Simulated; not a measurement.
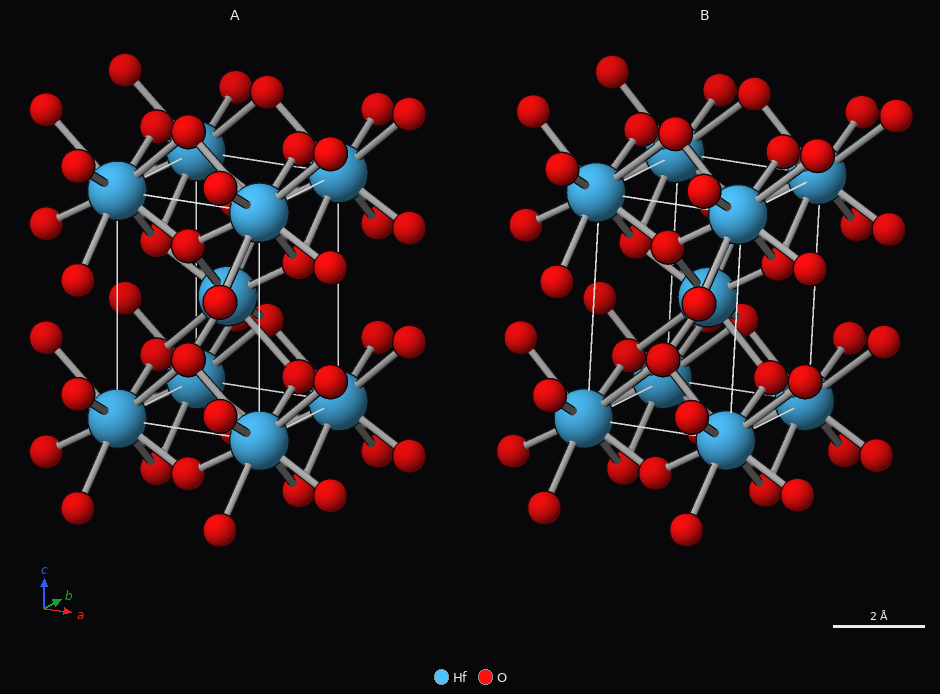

Two geometries of solid HfO2 (set up in P4_2/nmc): one is the relaxed structure, the other was perturbed away from it. The picture is a ball-and-stick view of the cell of the calculation, seen from a free direction.

Level of theory: DFT PBE, scalar-relativistic, plane waves, PAW. Settings: plane-wave cutoff 420 eV; k-point mesh 6 × 6 × 4; occupations gaussian; smearing width 0.02 eV; no spin polarisation.

Which is the distorted one, and what does the distortion cost?

Structure B is the perturbed one. Shear of c along a, +6.0 %, is applied. The cell is then held and the atoms relaxed. The energy changes by less than 1 meV per atom. The pressure goes from 0.0 to 1.4 GPa. The principal stresses (compression positive) are 2.5 GPa roughly along a, 1.4 GPa along c, 0.3 GPa along b. The gap on the k-mesh goes from 4.67 to 4.77 eV. The drawn cell changes at constant volume: a = b unchanged at 3.604 Å, c 5.264 → 5.273 Å (+0.2 %), β 90.0° → 86.6°. The largest moves relative to the cell, 0.091 Å, are those of Hf atoms. By element the largest moves are Hf 0.091 Å, O 0.027 Å. Near-neighbour distances before and after: Hf–O 2.420 → 2.286 to 2.595 Å, Hf–O 2.069 → 2.047 to 2.082 Å. The space group (tolerance 0.01 Å) goes from P4_2/nmc (No. 137) to P2_1/m (No. 11).

Wall time of the runs with 6 atoms in the input, where recorded: PBE single point, 5.1 s; PBE relaxation, 51 s. They ran on one thread of Arm Neoverse V2. Launch command: `dft run input.yaml --threads 1 --pin off --max-ram 2560MiB --backend cpu --events-out ev --progress --plain --runs-dir out`. Each time covers all that its run computed. The hosts were shared, so the times are rough. The program was a development build.
